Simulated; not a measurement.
The structure in question:

```cif
data_structure
_symmetry_space_group_name_H-M 'C m'
_symmetry_Int_Tables_number 8
_cell_length_a 5.3078
_cell_length_b 2.9352
_cell_length_c 2.8525
_cell_angle_alpha 90.000
_cell_angle_beta 122.352
_cell_angle_gamma 90.000
_cell_volume 37.54
loop_
_atom_site_label
_atom_site_type_symbol
_atom_site_symmetry_multiplicity
_atom_site_Wyckoff_symbol
_atom_site_fract_x
_atom_site_fract_y
_atom_site_fract_z
_atom_site_occupancy
Si1 Si 2 a 0.49460 0.50000 0.07555 1
C1 C 2 a 0.25540 0.00000 0.67445 1
```

**Give a crystallographic description of this input.**

The structure is one of SiC. It belongs to space group Cm (No. 8) and has a base-centred monoclinic lattice. One cell contains 2 Si, 2 C, 4 atoms in all. Neighbours within bonding distance: Si 3 and C 3.

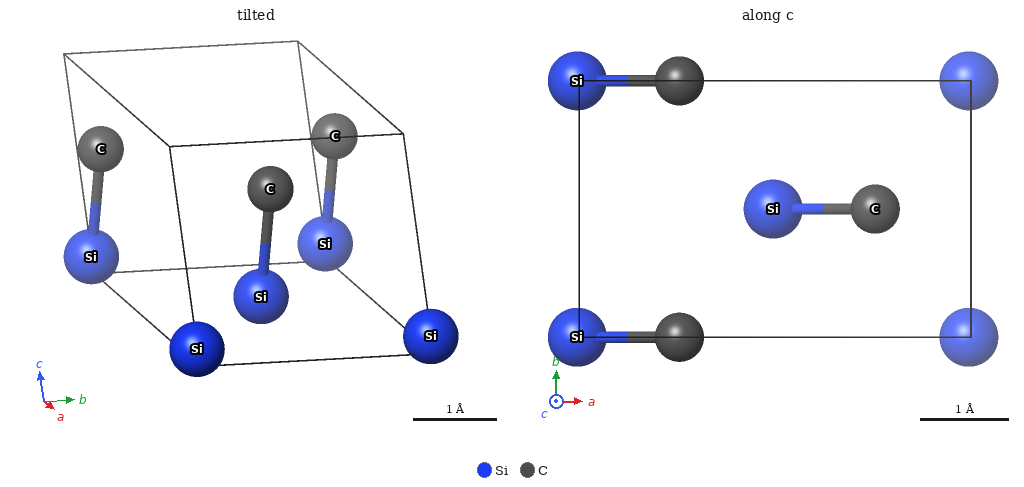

A ball-and-stick rendering, viewed slightly off an axis and along the c axis. The lines enclose the conventional unit cell; boundary atoms appear with their images.

Starting structure: a structure as deposited in the Crystallography Open Database. The cell was then strained or its atoms displaced on purpose. It was the input of a calculation with the program.

At this level of theory the cell isn't at rest (compressed, at 53 GPa and force components up to 8.6 eV/Å), so its distances can differ from those at equilibrium, the more so the softer the solid.

Time and hardware: the PBEsol single point behind this (2 atoms in its input) took 17 s on one thread (processor not recorded). Command: `dft run input.yaml --threads 1 --pin off --max-ram 1331MiB --backend cpu --events-out ev --progress --plain --runs-dir out`. The program was a development build.
